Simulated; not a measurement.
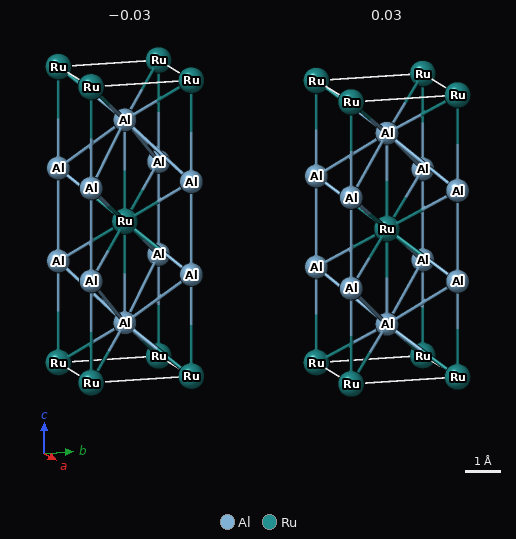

A crystal of Al2Ru (set up in I4/mmm), under biaxial strain in the a–b plane (c and atoms relaxed), with energies (extrapolated to zero smearing) counted from the relaxed crystal, which is the row at zero. The picture shows the first and the last member. A ball-and-stick model of the cell of the calculation, seen slightly off an axis.

Computed with an electronic-structure code: DFT r2SCAN, scalar-relativistic, plane waves, PAW. (plane-wave cutoff 500 eV; k-point mesh 12 × 12 × 4; occupations gaussian; smearing width 0.1 eV; no spin polarisation; force threshold 0.008 eV/Å)

```json
{"strain": "−0.03", "energy (meV/atom)": "28.21", "a (Å)": "3.028", "c (Å)": "8.674"}
{"strain": "−0.02", "energy (meV/atom)": "12.32", "a (Å)": "3.059", "c (Å)": "8.591"}
{"strain": "−0.01", "energy (meV/atom)": "3.02", "a (Å)": "3.091", "c (Å)": "8.515"}
{"strain": "0.0", "energy (meV/atom)": "0.00", "a (Å)": "3.122", "c (Å)": "8.445"}
{"strain": "0.01", "energy (meV/atom)": "2.94", "a (Å)": "3.153", "c (Å)": "8.381"}
{"strain": "0.02", "energy (meV/atom)": "?", "a (Å)": "?", "c (Å)": "?"}
{"strain": "0.03", "energy (meV/atom)": "25.29", "a (Å)": "3.215", "c (Å)": "8.266"}
```

> One row is withheld. What does the calculation give there?

A parabola through three neighbouring rows (0.0, 0.01, 0.03) gives, with Lagrange weights, (−0.3333)(0.00) + (1.0000)(2.94) + (0.3333)(25.29) = 11.37 meV/atom. The calculation gives 11.51 meV/atom (a = 3.184 Å, c = 8.322 Å). The estimate is 0.14 meV/atom too low. From the first member to the last: Al–Ru 2.975 → 2.801 Å, Al–Ru 2.538 → 2.635 Å, Al–Al 2.723 → 2.664 Å.

The whole series:

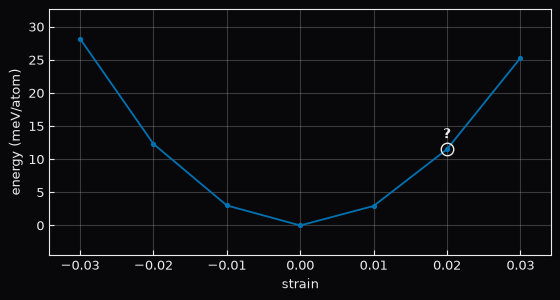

Whether another phase lies lower wasn't checked.

Wall-clock times with 6 atoms in the input, where recorded: r2SCAN single point, 28 s on one thread of Intel Xeon Platinum 8375C (Ice Lake); r2SCAN cell relaxation (6 runs), 2.6 to 3.3 min each on one thread of Intel Xeon at 2.5 GHz (Skylake/Cascade Lake). Launch command: `dft run input.yaml --threads 1 --pin off --max-ram 2560MiB --backend cpu --events-out ev --progress --plain --runs-dir out`. The times give a sense of scale, and aren't a controlled comparison. The hosts were shared, and the program was a development build.
